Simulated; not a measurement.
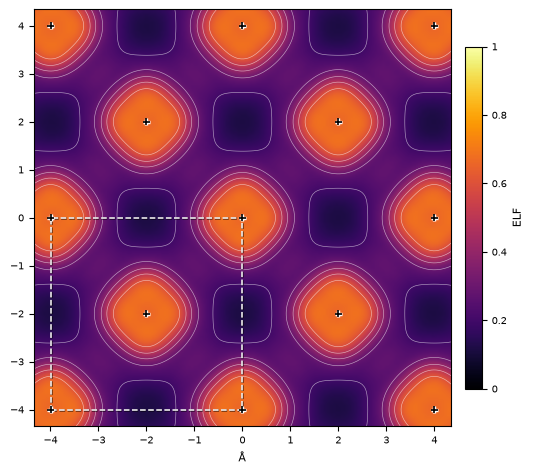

The electron localisation function on a plane through atoms (crosses mark nuclei in the plane).

Computed with Kohn-Sham DFT of a periodic cell, PBE, built-in PAW.

Candidates:
A. Pt, a = 4.00 Å, b = 4.00 Å, c = 4.00 Å, α = 90.00°, β = 90.00°, γ = 90.00°. Space group Fm-3m; computed pressure about −5 GPa in this cell.
B. CoBiO₃, a = 3.67 Å, b = 3.67 Å, c = 3.97 Å, α = 90.00°, β = 90.00°, γ = 90.00°. Space group P4mm; a cell that goes back to a database of computed crystals (as listed there, or changed since), not necessarily the ambient phase; not relaxed (largest force 0.8 eV/Å); computed pressure about 16 GPa in this cell; the program warned that a starting moment wasn't kept; spin-polarised, but the moments vanished.
C. Si₂W, a = 3.26 Å, b = 3.26 Å, c = 7.93 Å, α = 90.00°, β = 90.00°, γ = 90.00°. Space group I4/mmm; computed pressure about −5 GPa in this cell.

Q: Which candidate gave the map?

A: Candidate A: Pt on the (100) plane of the conventional cell, which holds Pt. Pt–Pt (2.83 Å): the ELF is about 0.30 at the midpoint: no shared electron pair shows on this line.

Timing: 3 timed runs behind this (PBE single point) took 1.2 to 15 s of wall time each, on 1 to 2 threads of Arm Neoverse V2 or Intel Xeon at 2.3 GHz. Launch command of the longest: `dft run input.yaml --threads 2 --pin off --max-ram 5120MiB --backend cpu --events-out ev --progress --plain --runs-dir out`. The hosts were shared, and the program was a development build.
